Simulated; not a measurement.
**Run report: Ga$_{8}$TeAs$_{7}$, geometry relaxation (part 2 of 4)**

Continued. System: Ga$_{8}$TeAs$_{7}$ (defect cell, 16 atoms in the cell). Method: DFT LDA, scalar-relativistic, plane waves, PAW, spin-polarised; cutoff 420 eV, 3×3×3 k-mesh, Gaussian smearing of 0.02 eV, collinear spins. The structure derives from a Materials Project entry. It belongs to a series of runs on one base structure; here: Te on a As site (c), charge +0, atoms relaxed at the host's cell.

Geometry of the input (Å; fractional positions):
```
0.0000  5.6034  -5.6034
5.6034  5.6034  0.0000
5.6034  0.0000  -5.6034
Ga 0.5000  -0.0000  0.5000
Ga 0.5000  0.5000  0.5000
Ga 0.0036  -0.0049  0.5050
Ga 0.0000  0.5000  0.5000
Ga 0.4789  0.0147  0.0160
Ga 0.5000  0.5000  0.0000
Ga -0.0075  0.0002  0.0049
Ga 0.0214  0.4867  -0.0049
Te 0.1054  0.1315  0.1302
As 0.1250  0.6250  0.1250
As 0.6250  0.1250  0.1250
As 0.6250  0.6250  0.1250
As 0.1250  0.1250  0.6250
As 0.1250  0.6250  0.6250
As 0.6250  0.1250  0.6250
As 0.6250  0.6250  0.6250
```

**What the program printed, continued**
```
SCF iter   1: F=—  HF=-69902.710914 eV  |F-HF|=—  |Δ(HF+E_count)|=         —  Δρ=6.04e-4 (↑3.74e-4 ↓6.04e-4)  dr2=8.36e-4  dr2_m=4.22e-4  M=0.001 μB ∫|m|=0.003 μB  β_m=0.30  ethr=6.37e-6  ⟨swp⟩=3.0  Hψ=6984  notcnv=0  defer=496
preconditioner: auto → Resta (q_TF=auto, 2.532 Å⁻¹)  ε∞=3.6  [insulator: Δε(μ)=0.245 eV  Ē_g=14.652 eV  σ=0.020 eV  W_gap=0.85  n_scr=112 (ndim 8)  ℏωp=23.8 eV  f_vac=0.055  D(μ)=4.76/eV (n_scr^D=14)  ε∞_Penn≈3.6]
spin=Collinear: Resta preconditioning applied to the charge; magnetization (m = ρ↑ − ρ↓) channel mixes plain (no charge-response kernel on spin).
SCF iter   2: F=—  HF=-69902.710919 eV  |F-HF|=—  |Δ(HF+E_count)|=   4.78e-6  Δρ=4.29e-4 (↑2.69e-4 ↓4.29e-4)  dr2=4.39e-4  dr2_m=2.10e-4  M=0.000 μB ∫|m|=0.002 μB  β_m=0.65  ethr=3.71e-7  ⟨swp⟩=1.7  Hψ=4452  notcnv=0  defer=496
SCF iter   3: F=—  HF=-69902.710920 eV  |F-HF|=—  |Δ(HF+E_count)|=   4.56e-7  Δρ=1.90e-5 (↑1.90e-5 ↓1.83e-5)  dr2=4.57e-6  dr2_m=6.62e-8  M=0.000 μB ∫|m|=0.000 μB  β_m=0.68  ethr=1.95e-7  ⟨swp⟩=2.0  Hψ=4133  notcnv=0  defer=496
SCF iter   4: F=—  HF=-69902.710895 eV  |F-HF|=—  |Δ(HF+E_count)|=   2.45e-5  Δρ=8.09e-6 (↑7.64e-6 ↓8.09e-6)  dr2=6.88e-7  dr2_m=2.58e-8  M=0.000 μB ∫|m|=0.000 μB  β_m=0.75  ethr=2.03e-9  ⟨swp⟩=2.0  Hψ=6468  notcnv=0  defer=496
SCF iter   5: F=—  HF=-69902.710895 eV  |F-HF|=—  |Δ(HF+E_count)|=   1.24e-8  Δρ=3.26e-6 (↑3.17e-6 ↓3.26e-6)  dr2=1.33e-7  dr2_m=1.27e-9  M=0.000 μB ∫|m|=0.000 μB  β_m=0.66  ethr=3.06e-10  ⟨swp⟩=2.0  Hψ=5432  notcnv=0  defer=496
iter 6 did not close the SCF: its close was put off for a magnetic moment that had not settled (scf_convergence_deferred on its scf_iter line)
SCF iter   6: F=-69902.710895 eV  HF=-69902.710895 eV  |F-HF|=5.62e-9  |Δ(HF+E_count)|=   8.12e-8  Δρ=1.06e-6 (↑1.06e-6 ↓1.05e-6)  dr2=2.06e-8  dr2_m=3.21e-10  M=0.000 μB ∫|m|=0.000 μB  β_m=0.76  ethr=4.44e-11  ⟨swp⟩=14.0  Hψ=27064  notcnv=0
SCF iter   7: F=-69902.710895 eV  HF=-69902.710895 eV  |F-HF|=1.12e-9  |Δ(HF+E_count)|=   1.38e-9  Δρ=3.07e-7 (↑3.07e-7 ↓2.94e-7)  dr2=1.89e-9  dr2_m=8.13e-12  M=0.000 μB ∫|m|=0.000 μB  ethr=9.16e-12  ⟨swp⟩=5.2  Hψ=22090  notcnv=0
the starting moments were not kept: the SCF closed with an absolute magnetisation of 3.7e-6 μB, where they sum to 1 μB in size (5 sites). That is at most 0.1 of that sum. Measured as dr2_m measures the in/out step, that magnetisation stands 3.2e-13 eV from none, at or under the dr2_threshold of 1.0e-7 eV: it is no larger than a step whose dr2_m would equal this threshold.
SCF 4 converged in 7 iterations: F = -69902.710895 eV  dr2 = 1.89e-9
relax step   4: F+E_penalty+E_count = -69902.71089508 eV  Δ(F+E_penalty+E_count) = -2.756e-3 eV  max|allowed force component| = 2.294e-2 eV/Å  Δτ_max = 0.0181 Å  (7 SCF iters, accepted)
SCF iter   1: F=—  HF=-69902.712456 eV  |F-HF|=—  |Δ(HF+E_count)|=         —  Δρ=9.55e-4 (↑5.61e-4 ↓9.55e-4)  dr2=1.56e-3  dr2_m=1.13e-3  M=0.000 μB ∫|m|=0.004 μB  β_m=0.30  ethr=8.27e-6  ⟨swp⟩=3.9  Hψ=8210  notcnv=0  defer=496
preconditioner: auto → Resta (q_TF=auto, 2.532 Å⁻¹)  ε∞=3.6  [insulator: Δε(μ)=0.252 eV  Ē_g=14.655 eV  σ=0.020 eV  W_gap=0.91  n_scr=112 (ndim 8)  ℏωp=23.8 eV  f_vac=0.055  D(μ)=5.21/eV (n_scr^D=26)  ε∞_Penn≈3.6]
spin=Collinear: Resta preconditioning applied to the charge; magnetization (m = ρ↑ − ρ↓) channel mixes plain (no charge-response kernel on spin).
SCF iter   2: F=—  HF=-69902.712551 eV  |F-HF|=—  |Δ(HF+E_count)|=   9.50e-5  Δρ=6.77e-4 (↑4.04e-4 ↓6.77e-4)  dr2=8.17e-4  dr2_m=5.60e-4  M=0.000 μB ∫|m|=0.003 μB  β_m=0.65  ethr=6.93e-7  ⟨swp⟩=2.0  Hψ=4637  notcnv=0  defer=496
SCF iter   3: F=—  HF=-69902.712648 eV  |F-HF|=—  |Δ(HF+E_count)|=   9.71e-5  Δρ=2.52e-5 (↑2.52e-5 ↓2.27e-5)  dr2=7.53e-6  dr2_m=1.43e-7  M=0.000 μB ∫|m|=0.000 μB  β_m=0.66  ethr=3.63e-7  ⟨swp⟩=2.0  Hψ=5244  notcnv=0  defer=496
SCF iter   4: F=—  HF=-69902.712627 eV  |F-HF|=—  |Δ(HF+E_count)|=   2.14e-5  Δρ=1.20e-5 (↑1.06e-5 ↓1.20e-5)  dr2=1.04e-6  dr2_m=8.97e-8  M=0.000 μB ∫|m|=0.000 μB  β_m=0.75  ethr=3.35e-9  ⟨swp⟩=2.0  Hψ=6468  notcnv=0  defer=496
SCF iter   5: F=—  HF=-69902.712627 eV  |F-HF|=—  |Δ(HF+E_count)|=   7.15e-8  Δρ=4.55e-6 (↑4.45e-6 ↓4.55e-6)  dr2=1.96e-7  dr2_m=3.89e-9  M=0.000 μB ∫|m|=0.000 μB  β_m=0.66  ethr=4.61e-10  ⟨swp⟩=2.0  Hψ=6216  notcnv=0  defer=496
SCF iter   6: F=-69902.712627 eV  HF=-69902.712627 eV  |F-HF|=6.18e-9  |Δ(HF+E_count)|=   1.35e-7  Δρ=1.08e-6 (↑1.08e-6 ↓1.04e-6)  dr2=1.87e-8  dr2_m=1.66e-10  M=0.000 μB ∫|m|=0.000 μB  ethr=4.44e-11  ⟨swp⟩=15.0  Hψ=29057  notcnv=0
the starting moments were not kept: the SCF closed with an absolute magnetisation of 1.3e-5 μB, where they sum to 1 μB in size (5 sites). That is at most 0.1 of that sum. Measured as dr2_m measures the in/out step, that magnetisation stands 3.9e-12 eV from none, at or under the dr2_threshold of 1.0e-7 eV: it is no larger than a step whose dr2_m would equal this threshold.
SCF 5 converged in 6 iterations: F = -69902.712627 eV  dr2 = 1.87e-8
relax step   5: F+E_penalty+E_count = -69902.71262659 eV  Δ(F+E_penalty+E_count) = -1.732e-3 eV  max|allowed force component| = 2.207e-2 eV/Å  Δτ_max = 0.0245 Å  (6 SCF iters, accepted)
```

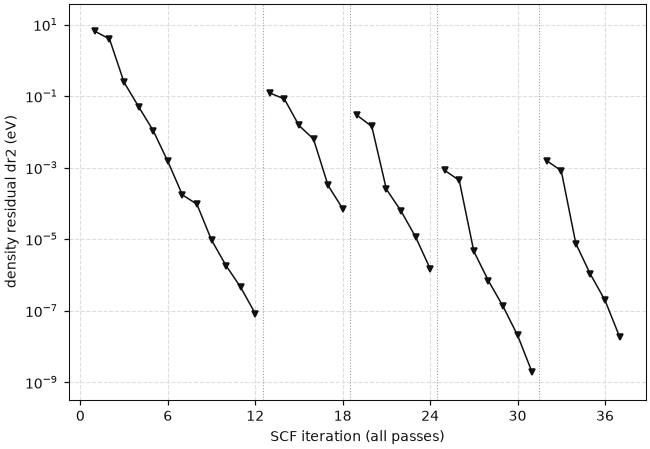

Fig. 1: Convergence of the self-consistent field: density residual dr2 against the SCF iteration. The dotted lines part the SCF passes of the relaxation: geometry steps, rejected trials and re-solves on a re-selected basis. The 5 passes take 6 to 12 iterations each, 37 in all.

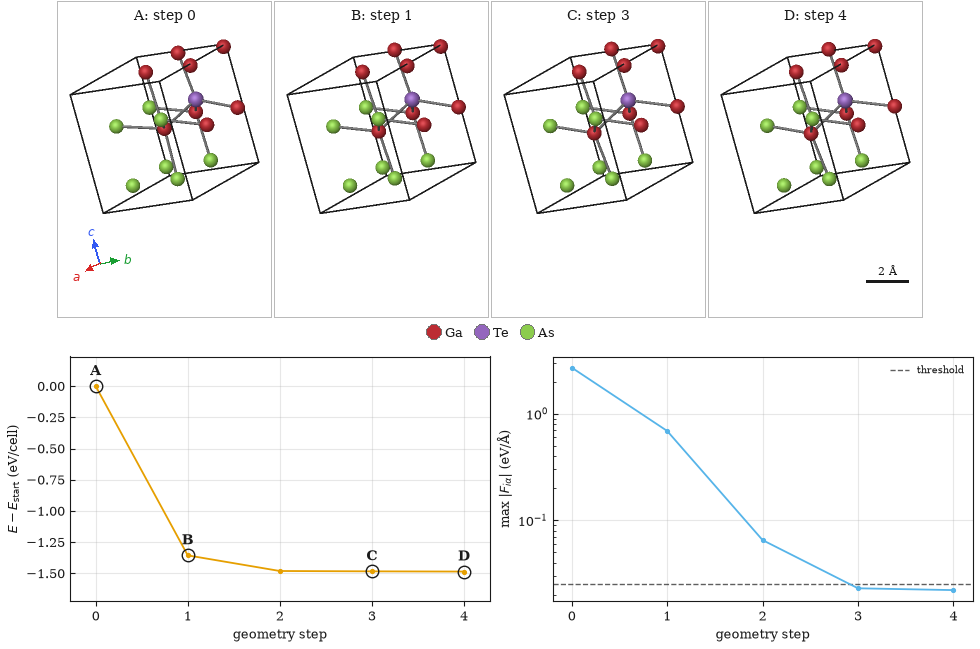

Fig. 2: Frames of the relaxation (ball-and-stick view of the cell of the calculation (origin shifted), seen slightly off an axis) above the curves, on which the letters mark them (the first geometry is step 0 here and step 1 in the log).

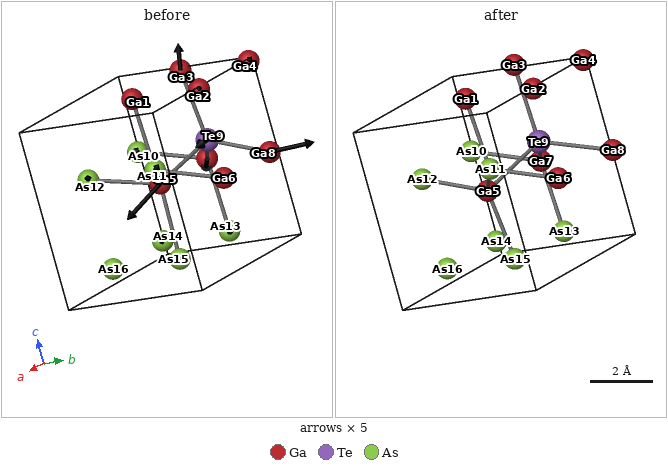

Fig. 3: Before (left) and after (right) the relaxation, at one scale (ball-and-stick view of the cell of the calculation (origin shifted), seen slightly off an axis). The black arrows give the displacements, magnified 5 times. The atom that moves furthest is Ga5 (0.33 Å). By element the largest moves are Ga 0.33 Å, Te 0.11 Å, As 0.05 Å. The cell doesn't change. Distances before and after: Ga8–Te9 2.310 → 2.617 Å, Ga7–Te9 2.392 → 2.620 Å, Ga5–Te9 2.420 → 2.613 Å, Ga3–Te9 2.430 → 2.619 Å. Among the angles that change: Ga5–As11–Ga7 113.5° → 99.4°, Ga5–As12–Ga8 112.9° → 99.7°, Ga7–As10–Ga8 111.4° → 99.2°. Over 4 geometry steps the energy falls by 1.485 eV per cell of the calculation. The largest force component goes from 2.7 to 0.022 eV/Å. (Atoms are counted from 1 in the order of the input.)

```
SCF converged after 6 iterations
Magnetization: 0.0000 μB (112.5000 up, 112.5000 down)
Absolute magnetization: 0.0000 μB (∫|ρ↑−ρ↓|, with the PAW one-centre terms)
Spin contamination: 0.0000 ħ² per cell (⟨S²⟩ above its minimum at these occupations)
Per-site moments (μB) at R_I (Å): [(2.2620462439272195e-7, 0.9908257863374947), (3.0372071713036623e-7, 0.9913142858349624), (9.402873206996272e-8, 0.9875740144524668), (1.1889820024194368e-8, 0.9905903573360935), (5.785719054474237e-7, 0.9875424759585557), (3.049764237354455e-7, 0.9912354575909986), (9.212787119362249e-8, 0.9873711583587097), (2.2972861260070735e-7, 0.9871383036772166), (-1.6469219992709327e-9, 1.0778068586275613), (5.1412885596050644e-8, 0.9873085032947225), (2.764086664529463e-7, 0.9873711583587097), (2.9139561010339213e-9, 0.9882734847144818), (1.2314438406537388e-8, 0.987532140519861), (1.48762858574867e-7, 0.9871383036772166), (9.961694246847956e-8, 0.9875980757241837), (4.5845960089398305e-8, 0.9905903573360935)]
Free energy (F): -69902.712627 eV
Harris-Foulkes:  -69902.712627 eV  (|F-HF|=6.18e-9)
Internal energy: -69902.711593 eV  (E = F + TS)
E sigma→0 (E₀):  -69902.712110 eV
Entropy (-TS):   -0.001033 eV (-0.065 meV/atom)
Fermi energy:    9.664591 eV
--- Per-component energies (eV) ---
  E_band       = -2448.668958
  E_kinetic    = 1854.153354
  E_local      = -30372.950219  (includes V_loc(G=0)·N_el)
  E_nonlocal   = -1551.559610
  E_hartree    = 15429.979414
  E_xc         = -1237.509298
  E_vxc        = -1143.899489  (∫ρ·V_xc dr)
  E_paw        = -32082.420651  (= ΣΔE_a)
  E_vpaw       = -2094.370631  (= ΣTr[D̂ρ^β])
  E_aug_tail   = -0.001146  (compensation charges beyond the density's cutoff)
  E_ewald      = -21971.436547
  E_core_change = 29.033111  (= ΣΔE_core)
  E_smearing   = -0.001033  (= −TS)
  E_closure    = 0.000000  (closes the sum)
  Σ components = -69902.712627   (vs F -69902.712627, Δ=0.00e0)
--- Forces (eV/Å), atoms counted from 1 ---
  atom   1  Ga     0.00465726    -0.00248116     0.00424828
  atom   2  Ga     0.00134192     0.00354961    -0.00570794
  atom   3  Ga    -0.01131276     0.01215376     0.01108964
  atom   4  Ga    -0.00614941     0.00324942    -0.00197339
  atom   5  Ga    -0.01901441    -0.00178169    -0.00397222
  atom   6  Ga    -0.00465497     0.00003555    -0.00019425
  atom   7  Ga     0.00910088     0.01509105    -0.01566601
  atom   8  Ga     0.00304025    -0.02206790    -0.00183140
  atom   9  Te     0.00742203    -0.01114885     0.00765630
  atom  10  As     0.00457657     0.00205924    -0.00120763
  atom  11  As     0.00599895     0.00045902     0.00351940
  atom  12  As     0.00168199     0.01226049     0.00418963
  atom  13  As    -0.00228523    -0.00568488    -0.00066135
  atom  14  As     0.00012982     0.00362269     0.00702323
  atom  15  As     0.00517155    -0.00556947    -0.00666073
  atom  16  As     0.00029293    -0.00374321     0.00014202
  max |Σ_I F_I| component: 6.42e-6 eV/Å
--- Band table (eV; the first three rows and the last of 28) ---
  k-point 0 ↑: bands = ["-28.2470", "-28.2459", "-28.2456", "-28.2338", "-28.2337", "-26.6962", "-26.6960", "-26.6952", "-26.6944", "-26.6940", "-26.6937", "-26.6935", "-26.6930", "-26.6927", "-26.6919", "-26.6914", "-26.6906", "-26.6868", "-26.6865", "-26.6857", "-26.6855", "-26.6850", "-26.6842", "-26.6837", "-26.6835", "-26.6826", "-26.6825", "-26.6822", "-26.6809", "-26.6804", "-26.6800", "-26.6799", "-26.6740", "-26.6736", "-26.6730", "-26.6727", "-26.6722", "-26.6707", "-26.6689", "-26.6689", "-6.4894", "-6.4630", "-6.4625", "-6.4364", "-6.4357", "-6.4354", "-6.4118", "-6.3568", "-6.3558", "-6.3551", "-6.3137", "-6.3135", "-6.3042", "-6.3036", "-6.3027", "-6.3007", "-6.3005", "-6.3004", "-6.2951", "-6.2949", "-6.2946", "-6.2737", "-6.2730", "-6.2720", "-6.2596", "-6.2594", "-6.2590", "-6.2588", "-6.2586", "-6.2493", "-6.2490", "-6.2486", "-6.2195", "-6.2194", "-6.2193", "-6.2090", "-6.2090", "-6.2027", "-6.2026", "-6.2025", "-4.5678", "-2.9494", "-2.6065", "-2.6047", "-2.6030", "-1.9941", "-1.8180", "-1.8161", "1.4163", "1.4879", "1.4900", "1.4914", "1.6990", "1.7021", "1.7044", "5.5744", "5.5780", "5.5786", "5.7932", "5.7939", "5.7948", "7.1761", "7.1781", "7.2579", "7.2627", "7.2662", "7.4196", "7.4217", "7.4229", "8.4825", "8.4867", "8.4875", "8.9743", "9.4409", "9.4409", "9.4415", "9.5204", "9.6377", "9.9785", "9.9810", "10.0106", "10.0116", "10.0127", "12.2209", "12.2225", "12.2235", "12.9202", "12.9215", "12.9235", "13.1211", "13.1241", "13.1255", "13.3486", "13.3491", "15.4934", "16.0453"]
  k-point 1 ↑: bands = ["-28.2470", "-28.2459", "-28.2456", "-28.2338", "-28.2337", "-26.6960", "-26.6959", "-26.6950", "-26.6945", "-26.6939", "-26.6936", "-26.6936", "-26.6930", "-26.6926", "-26.6921", "-26.6916", "-26.6907", "-26.6867", "-26.6865", "-26.6856", "-26.6855", "-26.6849", "-26.6843", "-26.6837", "-26.6835", "-26.6826", "-26.6825", "-26.6822", "-26.6809", "-26.6805", "-26.6801", "-26.6800", "-26.6739", "-26.6737", "-26.6729", "-26.6727", "-26.6722", "-26.6708", "-26.6689", "-26.6689", "-6.4763", "-6.4535", "-6.4531", "-6.4389", "-6.4385", "-6.4317", "-6.4043", "-6.3728", "-6.3537", "-6.3524", "-6.3099", "-6.3099", "-6.3083", "-6.3056", "-6.3049", "-6.2990", "-6.2979", "-6.2975", "-6.2964", "-6.2921", "-6.2921", "-6.2758", "-6.2750", "-6.2708", "-6.2637", "-6.2636", "-6.2623", "-6.2585", "-6.2583", "-6.2559", "-6.2550", "-6.2545", "-6.2233", "-6.2181", "-6.2179", "-6.2112", "-6.2111", "-6.2063", "-6.2060", "-6.2038", "-4.2382", "-3.3663", "-2.7428", "-2.4708", "-2.4685", "-2.2171", "-2.0962", "-2.0941", "1.7748", "1.8984", "1.9394", "1.9424", "1.9682", "1.9706", "2.9637", "4.9199", "5.0845", "5.0865", "5.6930", "5.7309", "5.7329", "5.7405", "5.9620", "5.9653", "6.1057", "6.7268", "6.7298", "6.8895", "7.5254", "7.5286", "8.0907", "8.0938", "9.6399", "9.9665", "10.2318", "10.2999", "10.3009", "10.7259", "10.8137", "10.8148", "11.6278", "11.8322", "11.8339", "12.7687", "12.7713", "12.8495", "12.9827", "12.9849", "13.1680", "13.1706", "13.2273", "14.2812", "14.2838", "14.3113", "15.3954", "15.6119"]
```

Time and hardware: the LDA relaxation behind this (16 atoms in its input) took 5.6 min of wall time on 4 threads of Intel Xeon at 2.1 GHz (Emerald Rapids), with a peak memory of 1.9 GiB. Launch command: `dft run input.yaml --threads 4 --pin off --max-ram 8192MiB --backend cpu --events-out ev --progress --plain --runs-dir out`. The machine was shared, so the time is rough. The program was a development build.
